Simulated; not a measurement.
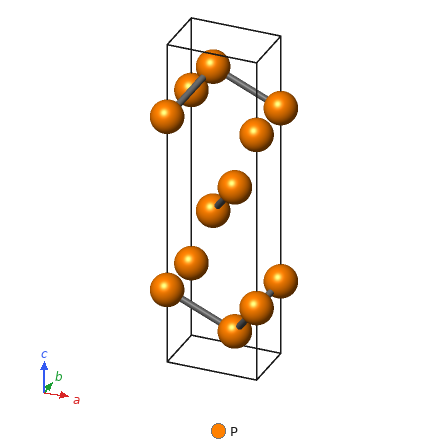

System: P, space group R-3m (No. 166). The picture shows the conventional cell.

Structure:
```xyz
2
Lattice="1.7257 0.9963 3.1297 -1.7257 0.9963 3.1297 0.0000 -1.9927 3.1297" Properties=species:S:1:pos:R:3 pbc="T T T"
P     0.0000    0.0000    7.2570
P     0.0000    0.0000    2.1321
```

Calculation: plane-wave DFT, no spin polarisation; energies at scaled volumes of the given cell, shape and fractions fixed, counted from the fit's minimum, third-order Birch-Murnaghan fit. Level: LDA.

k mesh 9×9×9; occupations Fermi–Dirac; smearing width 0.05 eV; potentials built-in PAW; wave cutoff 420 eV; density cutoff 1680 eV.

Describe the result: the energy and pressure against volume. The volume takes the values 15.18, 15.50, 15.82, 16.14, 16.47, 16.79, 17.11 Å³/atom.

A third-order Birch–Murnaghan fit gives V0 = 15.61 Å³/atom, B0 = 95.1 GPa and B′ = 3.4. The energy is 3.79 meV/atom at volume 15.18 Å³/atom and 37.40 meV/atom at 17.11 Å³/atom; the lowest computed point is at volume 15.50 Å³/atom (0.20 meV/atom), in a single well. The pressure falls from 2.92 GPa at volume 15.18 Å³/atom to −7.50 GPa at 17.11 Å³/atom, and changes sign near 15.61 Å³/atom.

```csv
volume (Å³/atom),energy (meV/atom),pressure (GPa)
15.18,3.79,2.92
15.50,0.20,0.69
15.82,0.82,-1.28
16.14,5.18,-3.00
16.47,12.84,-4.60
16.79,23.65,-6.12
17.11,37.40,-7.50
```

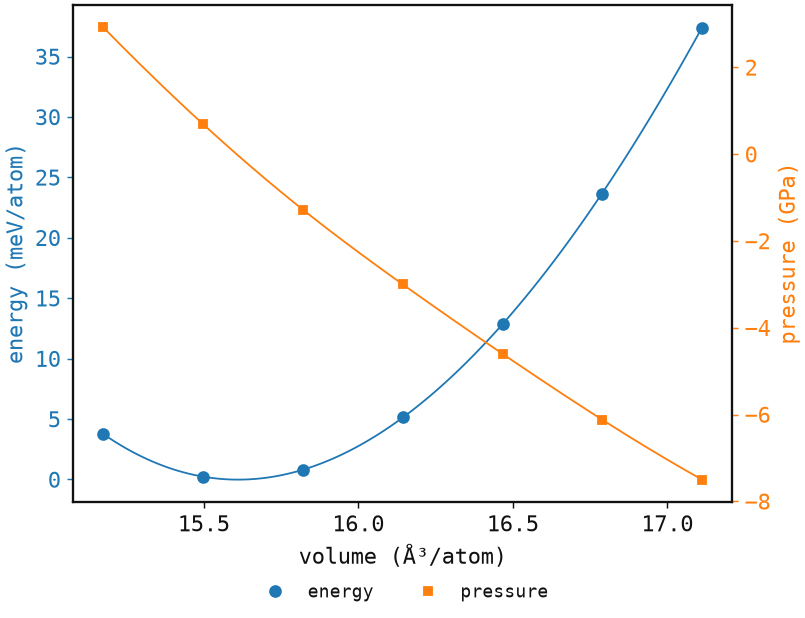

Caveats: the atomic fractions, and in a volume scan the shape, are frozen while scaling, which makes layered, chain and framework solids too stiff.

Time and hardware: a run of the LDA equation of state behind this (2 atoms in its input) took 7.7 s of wall time on 2 threads of Arm Neoverse V1. The host was shared, and the program was a development build.
